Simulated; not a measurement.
# A point defect in ZrO2: what the electrons do

Supercell: a = 8.55 Å, b = 8.55 Å, c = 9.52 Å, α = 108.05°, β = 110.78°, γ = 105.09°.

Computed with DFT PBE, scalar-relativistic, plane waves, PAW.

Core electrons are frozen (PAW), so the maps are meaningful between the atoms, not at the nuclei.

Part 1: The defect

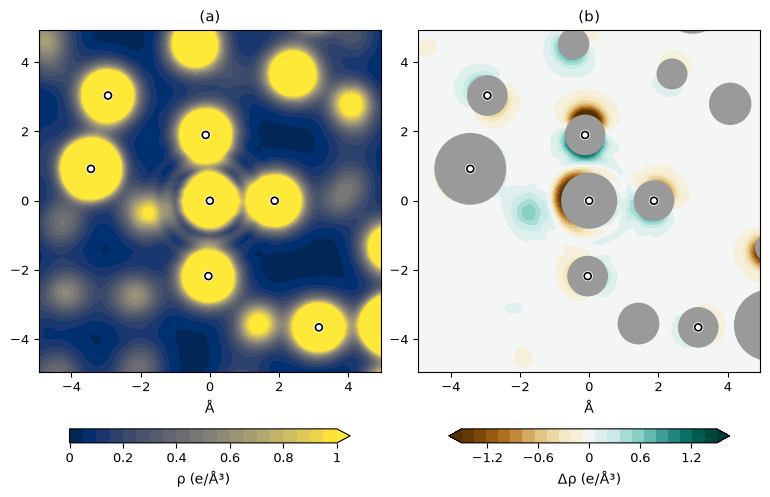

A point defect in ZrO2, in a 48-site supercell (relaxed): (a) valence pseudo-density and (b) its difference from the perfect crystal, on a plane through the defect site (centre) and two of its neighbours; periodic copies of the defect may show near the edges. Circles mark nuclei; grey discs cover the cores in (b).

Host space group P2_1/c; k mesh 2×2×2, Gaussian smearing of 0.05 eV; spin-polarised. Periodic copies of the defect are only 8.6 Å apart, so its states may overlap. The defect started at one place with small seeded moments; other sites and spin states weren't tried.

Which defect is it: a zirconium vacancy, interstitial Li or Ge on a zirconium site?

Ge on a zirconium site: the site holds an atom whose density differs from that of its host twins. Counted by group, the number of valence electrons is unchanged (the map also holds the semicore shells that the PAW files keep).

Part 2: States near the Fermi level

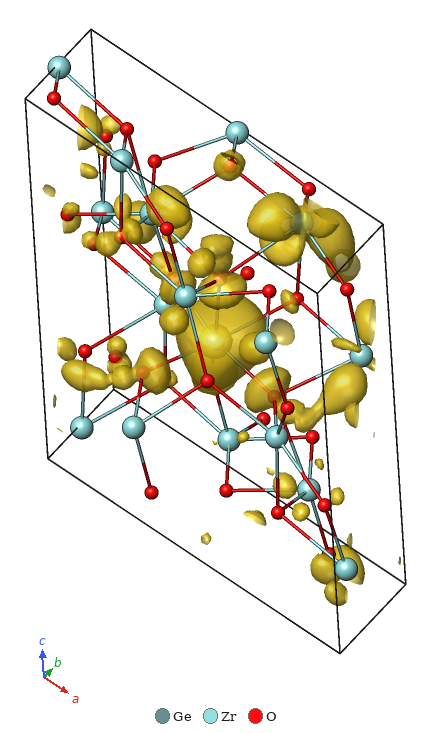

Ge on a zirconium site in ZrO2 (48-site supercell, relaxed). Density of the Kohn–Sham states between +1.67 and +1.93 eV from the Fermi level (set midway between the highest filled and lowest empty level), scaled to one electron: yellow surface at 0.01 1/Å³, in the supercell (defect at the centre) seen slightly off an axis.

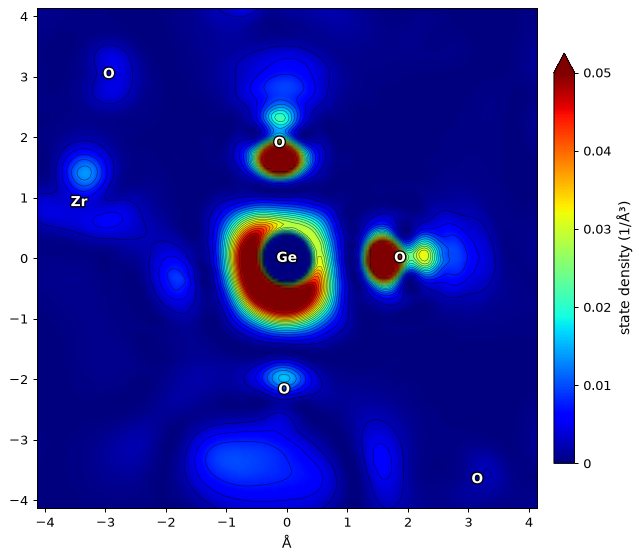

Second picture: a map on a plane through the defect site (centre) and two of its neighbours; periodic copies of the defect may show near the edges.

Is this a localised defect state, and where does it sit?

The summed density of these states is partly localised: about 45 % of it stands above the even share that like atoms far from the site hold, and about 35 % lies on the seven atoms within 2.2 Å of the site, out of 48. The largest shares are on the Ge atom at the site (10 %), one Zr atom 3.5 Å from the site (under 10 %) and two O atoms 2.0 Å from the site (10 % together).
Shares are sums over atomic cells sized by the Bader volumes.
Projected on a minimal set of atomic orbitals, a measure other than the cells, its character is Zr 4d (55 %), O 2p (20 %) and Ge 4s (20 %).
The window holds 2 spin-orbitals, empty.
The perfect supercell's gap on this k mesh is 3.7 eV (semilocal functionals narrow gaps, and a coarse mesh can miss the band edges).

Part 3: Changing the charge

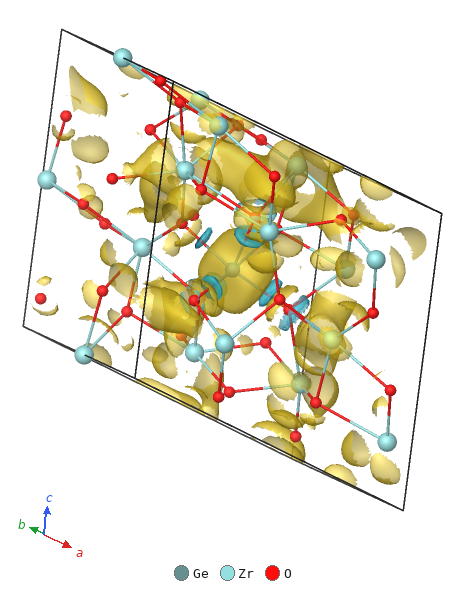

Ge on a zirconium site in ZrO2 (48-site supercell, charge −1 at the neutral defect's positions). Change of density from the neutral defect, for each electron added, positive where density is gained: yellow surfaces at +0.004 and cyan ones at −0.004 1/Å³, in the supercell (defect at the centre) seen slightly off an axis (the regions close to the nuclei are left out). Cores are masked to 0.8 Å (Ge), 1.0 Å (Zr) and 0.6 Å (O).

Host space group P2_1/c; k mesh 2×2×2, Gaussian smearing of 0.05 eV; spin-polarised; the charge is compensated by a uniform background, with no correction for the cell's size. Periodic copies of the defect are only 8.6 Å apart, so its states may overlap. The defect started at one place with small seeded moments; other sites and spin states weren't tried.

Does the defect hold the charge?

The map is the change of the whole density, so it holds the host's screening as well as the carrier: about 15 % of it stands above the even share that like atoms far from the site hold, and about 20 % lies on the seven atoms within 2.2 Å of the site, out of 48. The largest shares are on the Ge atom at the site (under 10 %).
- Shares are sums over atomic cells sized by the Bader volumes.
- Neither charge state keeps a moment in this calculation; in the one with an odd electron count both spins share partly filled bands, which isn't shown to be the ground state.
- The charged cell has no gap at its Fermi level and the moment changes by less than the charge: the charge is exchanged largely with partly filled bands or levels, so in this small cell it isn't a clean charge state of the defect, whatever the isolated defect does.

Run times: 2.1 min (neutral defect), 8.1 s (perfect supercell), 2.8 min (state densities) and 2.1 min (charged defect), on 4 threads of AMD EPYC 9R14 (Zen 4), with other jobs on the host.
